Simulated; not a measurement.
# CrAgO2: single-point calculation (part 1 of 2)

CrAgO2 (4 atoms in the cell), computed with DFT, PBE+U, PAW with the program's default frozen-core files, scalar-relativistic, Ueff = 3 eV on Cr d, spin-polarised.

The structure derives from an entry of the Crystallography Open Database. It belongs to a series of runs on one base structure; here: U = 3 eV on Cr d, PAW files. Figures and captions count atoms from 1; the log counts them from 0 in places.

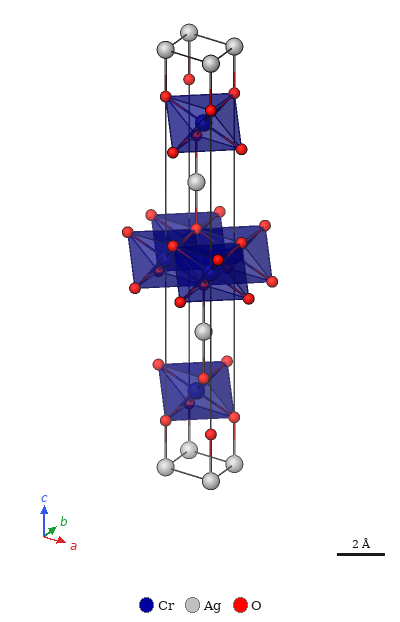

**Figure 1.** The structure (polyhedral view of the cell 3 times as large as that of the calculation, set on its symmetry axes, seen slightly off an axis; polyhedra are completed across the faces of the cell).

Input
```yaml
crystal:
  lattice:
    - [1.4925, 0.8616952768, 6.17]
    - [-1.4925, 0.8616952768, 6.17]
    - [0.0, -1.7233905535, 6.17]
  atoms:
    - { symbol: Cr, position: [0.5, 0.5, 0.5], spin: 3.0 }
    - { symbol: Ag, position: [0.0, 0.0, 0.0] }
    - { symbol: O, position: [0.1119, 0.1119, 0.1119] }
    - { symbol: O, position: [0.8881, 0.8881, 0.8881] }
magnetization:
  spin_polarized: true
kpoints:
  mp_grid: { grid: [11, 11, 11] }
scf:
  occupations: { method: fermi_dirac, width: 0.03 }
hamiltonian:
  xc: pbe
  pseudopotentials: { kind: paw }
  hubbard: { sites: [{ species: Cr, l: d, u_eff: 3 }] }
output:
  forces: true
  stress: true
  eigenvalues: true
  hubbard: { sites: [{ species: Cr, l: d }, { species: Ag, l: d }] }
  populations: true
  dos: { projected: true, de: 0.1, e_range: [-10, 8] }
```

Launched with:
```bash
dft run input.yaml --threads 2 --pin off --max-ram 6144MiB --backend cpu --events-out ev --progress --plain --runs-dir out
```

Output
```
basis.fft_grid_basis auto: the FFT boxes are laid along the combinations [[1, 0, -1], [0, 1, -1], [0, 0, 1]] of the cell's own vectors, 2.985, 2.985 and 6.406 Å long. The dense box has 20×20×45 points. Along the cell's own vectors, as sized, it would have 45×45×45, 5.06 times as many. Of the 12 symmetry operations that the crystal satisfies within crystal.symmetry.tolerance (time reversal apart; of a slab, those that keep its plane) the dense box along the cell's own vectors carries 12, and the one as laid loses 8 of those. basis.fft_grid_basis: typed keeps the cell's own vectors: state it where this run's energies or levels are differenced outside the engine with another run's, or held beside a run that keeps those vectors.
Cr: projections on atomic orbitals take those of the free atom [Ne] 3s2 3p6 3d5 4s1, of charge +0.00 (hamiltonian.pseudopotentials.projection_atoms); the dataset's partial waves leave at most 7.0e-7 of an orbital's norm unspanned inside its sphere
Ag: projections on atomic orbitals take those of the free atom [Ar 3d10] 4s2 4p6 4d10 5s1, of charge +0.00 (hamiltonian.pseudopotentials.projection_atoms); the dataset's partial waves leave at most 1.2e-5 of an orbital's norm unspanned inside its sphere
O: projections on atomic orbitals take those of the free atom [He] 2s2 2p4, of charge +0.00 (hamiltonian.pseudopotentials.projection_atoms); the dataset's partial waves leave at most 1.9e-8 of an orbital's norm unspanned inside its sphere
Engine: dft, x86_64-unknown-linux-gnu
Pseudopotentials: kind: paw
Pseudopotential: Cr, paw, valence charge 14, recommended cutoff 420 eV (normal), Cr.paw
Pseudopotential: Ag, paw, valence charge 19, recommended cutoff 420 eV (normal), Ag.paw
Pseudopotential: O, paw, valence charge 6, recommended cutoff 420 eV (normal), O.paw
Functional definition: PBE
  parameter kappa = 0.804
  parameter beta = 0.06672455060314922
  exchange = pbe_x(kappa = kappa, mu = beta*pi^2/3)
  correlation = pbe_c(beta = beta)
Crystal: 4 atoms, lattice volume = 47.611 Å³
Basis set: ecut = 420 eV, 915 PW (Γ), FFT grids on a1−a3, a2−a3, a3, exchange–correlation on 40×40×90 points (8 copies of the dense FFT grid, shifted against one another)
Bands: 29, of which v1, the nominal top of the filled ones, is band 23 counted from 1 (22 counted from 0)
Symmetry: 12 space group operations
Space group: R-3m (ITA 166), of the structure as read, at distance tolerance 3.6e-5 Å
Magnetic group: BNS 166.97 (UNI 1327), of the structure as read, at distance tolerance 3.6e-5 Å
k-points: 146 of 1331
Non-local potential: Cr, projectors of the file, l = 0: 3, l = 1: 2, l = 2: 3, l = 3: 1
Non-local potential: Ag, projectors of the file, l = 0: 3, l = 1: 2, l = 2: 2, l = 3: 1
Non-local potential: O, projectors of the file, l = 0: 2, l = 1: 2, l = 2: 1
PAW form: soft (Blöchl's): semilocal exchange-correlation on the pseudo side does not see the compensation charge
PAW one-centre angular grid: Cr, 590 points (default); XC on 64 Gauss nodes
PAW one-centre angular grid: Ag, 590 points (default); XC on 64 Gauss nodes
PAW one-centre angular grid: O, 110 points (default); XC on 64 Gauss nodes
Initial density: superposition of atomic densities (chi_scale 0.1, normalization cell, long waves kept (reshape's long-wave potential 0.55 eV rms))
Starting moments: Σ|m| = 3 μB on 1 of 4 sites
Initial wavefunctions: pseudopotential atomic-orbital guess
Functional: x = pbe(κ = 0.804, μ = 0.2195149727645171), c = pbe(β = 0.06672455060314922)
SCF iter   1: F=—  HF=-12100.806515 eV  |F-HF|=—  |Δ(HF+E_count)|=         —  Δρ=4.93e-2 (↑4.93e-2 ↓3.24e-2)  dr2=2.81e0  dr2_m=2.86e-1  M=2.977 μB ∫|m|=3.316 μB  β_m=1.00  ethr=3.10e-3  ⟨swp⟩=5.0  Hψ=29484  notcnv=0
preconditioner: auto → Kerker (q_TF=auto, 2.703 Å⁻¹)  [metal: Δε(μ)=0.045 eV  Ē_g=11.305 eV  σ=0.030 eV  W_gap=0.33  n_scr=16 (ndim 8)  ℏωp=29.0 eV  f_vac=0.000  D(μ)=0.58/eV (n_scr^D=2)]
spin=Collinear: Kerker preconditioning applied to the charge; magnetization (m = ρ↑ − ρ↓) channel mixes plain (no charge-response kernel on spin).
SCF iter   2: F=—  HF=-12101.433784 eV  |F-HF|=—  |Δ(HF+E_count)|=   6.27e-1  Δρ=2.23e-2 (↑2.15e-2 ↓2.23e-2)  dr2=1.18e0  dr2_m=1.08e-2  M=3.000 μB ∫|m|=3.383 μB  β_m=1.00  ethr=3.10e-3  ⟨swp⟩=2.0  Hψ=12444  notcnv=0  defer=276
preconditioner: auto → none  [insulator: Δε(μ)=0.529 eV  Ē_g=11.215 eV  σ=0.030 eV  W_gap=1.00  n_scr=16 (ndim 8)  ℏωp=29.0 eV  f_vac=0.000  D(μ)=0.00/eV (n_scr^D=0)  ε∞_Penn≈7.7]
SCF iter   3: F=—  HF=-12101.538988 eV  |F-HF|=—  |Δ(HF+E_count)|=   1.05e-1  Δρ=9.35e-3 (↑9.35e-3 ↓7.55e-3)  dr2=1.12e-1  dr2_m=4.93e-3  M=3.000 μB ∫|m|=3.385 μB  β_m=1.00  ethr=2.63e-3  ⟨swp⟩=2.1  Hψ=11384  notcnv=0  defer=314
SCF iter   4: F=—  HF=-12101.649197 eV  |F-HF|=—  |Δ(HF+E_count)|=   1.10e-1  Δρ=3.14e-3 (↑3.14e-3 ↓2.72e-3)  dr2=1.81e-2  dr2_m=5.54e-4  M=3.000 μB ∫|m|=3.348 μB  β_m=0.30  ethr=2.49e-4  ⟨swp⟩=3.0  Hψ=18256  notcnv=0  defer=347
SCF iter   5: F=—  HF=-12101.730070 eV  |F-HF|=—  |Δ(HF+E_count)|=   8.09e-2  Δρ=3.09e-3 (↑3.09e-3 ↓2.10e-3)  dr2=3.50e-3  dr2_m=1.72e-3  M=3.000 μB ∫|m|=3.315 μB  β_m=0.30  ethr=4.02e-5  ⟨swp⟩=2.1  Hψ=12803  notcnv=0  defer=347
Mixer restart at iter 5: flushing history
spin-set hold released at iteration 5 (site moments contracting): the magnetisation degrees of freedom join the quasi-Newton model from the next iteration; the mixer history was flushed
SCF iter   6: F=—  HF=-12101.775273 eV  |F-HF|=—  |Δ(HF+E_count)|=   4.52e-2  Δρ=2.63e-3 (↑2.63e-3 ↓2.25e-3)  dr2=1.28e-3  dr2_m=1.91e-3  M=3.000 μB ∫|m|=3.291 μB  β_m=0.65  ethr=7.78e-6  ⟨swp⟩=2.4  Hψ=13639  notcnv=0  defer=346
SCF iter   7: F=—  HF=-12101.834230 eV  |F-HF|=—  |Δ(HF+E_count)|=   5.90e-2  Δρ=4.79e-3 (↑4.79e-3 ↓1.12e-3)  dr2=1.72e-2  dr2_m=2.27e-3  M=3.000 μB ∫|m|=3.203 μB  β_m=0.54  ethr=2.84e-6  ⟨swp⟩=2.0  Hψ=17041  notcnv=0  defer=352
SCF iter   8: F=—  HF=-12101.831319 eV  |F-HF|=—  |Δ(HF+E_count)|=   2.91e-3  Δρ=1.92e-3 (↑1.04e-3 ↓1.92e-3)  dr2=5.24e-4  dr2_m=9.26e-4  M=3.000 μB ∫|m|=3.203 μB  β_m=0.77  ethr=2.84e-6  ⟨swp⟩=2.2  Hψ=17030  notcnv=0  defer=357
SCF iter   9: F=—  HF=-12101.832820 eV  |F-HF|=—  |Δ(HF+E_count)|=   1.50e-3  Δρ=1.72e-3 (↑1.72e-3 ↓1.02e-3)  dr2=3.03e-3  dr2_m=1.15e-4  M=3.000 μB ∫|m|=3.179 μB  β_m=0.56  ethr=1.16e-6  ⟨swp⟩=2.0  Hψ=17053  notcnv=0  defer=359
SCF iter  10: F=—  HF=-12101.832149 eV  |F-HF|=—  |Δ(HF+E_count)|=   6.71e-4  Δρ=2.08e-4 (↑8.42e-5 ↓2.08e-4)  dr2=2.34e-5  dr2_m=7.61e-6  M=3.000 μB ∫|m|=3.174 μB  β_m=0.54  ethr=1.16e-6  ⟨swp⟩=2.0  Hψ=16125  notcnv=0  defer=359
SCF iter  11: F=—  HF=-12101.832147 eV  |F-HF|=—  |Δ(HF+E_count)|=   2.10e-6  Δρ=1.01e-4 (↑1.01e-4 ↓3.66e-5)  dr2=3.52e-6  dr2_m=1.76e-6  M=3.000 μB ∫|m|=3.172 μB  β_m=0.53  ethr=5.20e-8  ⟨swp⟩=2.0  Hψ=12376  notcnv=0  defer=358
SCF iter  12: F=—  HF=-12101.832147 eV  |F-HF|=—  |Δ(HF+E_count)|=   7.36e-8  Δρ=4.43e-5 (↑3.70e-5 ↓4.43e-5)  dr2=2.62e-7  dr2_m=6.48e-7  M=3.000 μB ∫|m|=3.172 μB  β_m=0.68  ethr=7.82e-9  ⟨swp⟩=2.0  Hψ=11879  notcnv=0  defer=358
iter 13 did not close the SCF: its close was put off for a magnetic moment that had not settled (scf_convergence_deferred on its scf_iter line)
SCF iter  13: F=-12101.832147 eV  HF=-12101.832147 eV  |F-HF|=8.48e-9  |Δ(HF+E_count)|=   4.51e-7  Δρ=1.37e-5 (↑1.37e-5 ↓9.89e-6)  dr2=2.60e-8  dr2_m=5.52e-8  M=3.000 μB ∫|m|=3.172 μB  β_m=0.70  ethr=2.22e-10  ⟨swp⟩=9.2  Hψ=32439  notcnv=0
SCF iter  14: F=-12101.832147 eV  HF=-12101.832147 eV  |F-HF|=3.57e-10  |Δ(HF+E_count)|=   3.17e-8  Δρ=2.73e-6 (↑1.86e-6 ↓2.73e-6)  dr2=9.75e-10  dr2_m=2.22e-9  M=3.000 μB ∫|m|=3.172 μB  ethr=5.77e-11  ⟨swp⟩=1.8  Hψ=24495  notcnv=0
SCF 1 converged in 14 iterations: F = -12101.832147 eV  dr2 = 9.75e-10
  greatest PAW one-centre occupation: 1.000 electrons in one spin orbital (limit 2), on the Ag atom at site 1 (counted from 0), in its partial waves of l = 0
```

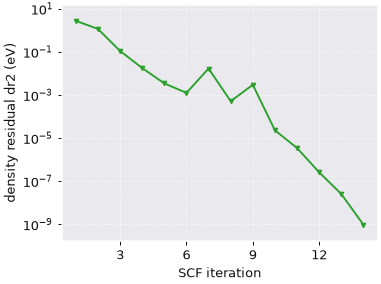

**Figure 2.** Convergence of the self-consistent field: density residual dr2 against the SCF iteration. The residual falls unevenly and jumps up by a factor of two or more 2 times on the way down.

```
SCF converged after 14 iterations
Magnetization: 3.0000 μB (24.0000 up, 21.0000 down)
Absolute magnetization: 3.1741 μB (∫|ρ↑−ρ↓|, with the PAW one-centre terms)
Spin contamination: 0.0297 ħ² per cell (⟨S²⟩ above its minimum at these occupations)
Per-site moments (μB) at R_I (Å): [(2.47933041574551, 0.8247654129979781), (0.0038306592217541035, 0.8543984625000001), (-0.029578872117469072, 0.8247654129979783), (-0.029578872117469214, 0.8247654129979781)]
Free energy (F): -12101.832147 eV
Harris-Foulkes:  -12101.832147 eV  (|F-HF|=3.57e-10)
Internal energy: -12101.832147 eV  (E = F + TS)
E sigma→0 (E₀):  -12101.832147 eV
Fermi energy:    13.114442 eV
--- Per-component energies (eV) ---
  E_band       = -511.835217
  E_kinetic    = 1218.005410
  E_local      = -4607.816769  (includes V_loc(G=0)·N_el)
  E_nonlocal   = 258.022188
  E_hartree    = 1972.259722
  E_xc         = -470.362868
  E_vxc        = -599.005264  (∫ρ·V_xc dr)
  E_hubbard    = 1.606488  (on-site DFT+U / exact-exchange correction)
  E_vhub       = -3.292391  (the Hubbard potential's part of the band-sum identity)
  E_paw        = -5414.283994  (= ΣΔE_a)
  E_vpaw       = -722.274311  (= ΣTr[D̂ρ^β])
  E_aug_tail   = 0.005512  (compensation charges beyond the density's cutoff)
  E_ewald      = -5059.267837
  E_smearing   = -0.000000  (= −TS)
  E_closure    = 0.000000  (closes the sum)
  Σ components = -12101.832147   (vs F -12101.832147, Δ=0.00e0)
--- Forces (eV/Å), atoms counted from 1 ---
  atom   1  Cr    -0.00000000     0.00000000     0.00000000
  atom   2  Ag     0.00000000     0.00000000     0.00000000
  atom   3  O      0.00000000     0.00000000     0.31267266
  atom   4  O      0.00000000    -0.00000000    -0.31267266
  max |Σ_I F_I| component: 5.75e-32 eV/Å
--- Stress (GPa, compression-positive) ---
        6.354810       0.000000       0.000000
        0.000000       6.354810       0.000000
        0.000000       0.000000       6.479639
  P = ⅓ Tr σ = 6.3964 GPa (63.964 kbar)
--- Band table (eV; the first three rows and the last of 292) ---
  k-point 0 ↑: bands = ["-78.7427", "-60.3276", "-42.2727", "-42.1723", "-42.1723", "-31.6526", "-31.5941", "-31.5941", "-6.8973", "-5.3792", "4.6719", "7.2581", "7.2749", "7.2749", "8.6815", "8.6815", "9.2868", "9.5169", "9.5169", "10.4794", "10.4794", "10.5213", "10.5213", "10.8623", "14.3859", "16.0001", "16.0001", "18.6553", "20.9308"]
  k-point 1 ↑: bands = ["-78.7421", "-60.3253", "-42.2720", "-42.1791", "-42.1740", "-31.6502", "-31.6082", "-31.5971", "-6.8137", "-5.3822", "4.7881", "7.0170", "7.3513", "7.3961", "8.6240", "8.7762", "9.3056", "9.5178", "9.5635", "9.9167", "9.9263", "10.8075", "10.9443", "11.0134", "14.5242", "15.7641", "15.9618", "19.0341", "21.1675"]
```

The run behind this (4 atoms in its input) took 16 s (wall time) on 2 threads of AMD EPYC 7R43 (Zen 3), with a peak memory of 0.74 GiB. The host was shared, so the time is rough. The program was a development build.
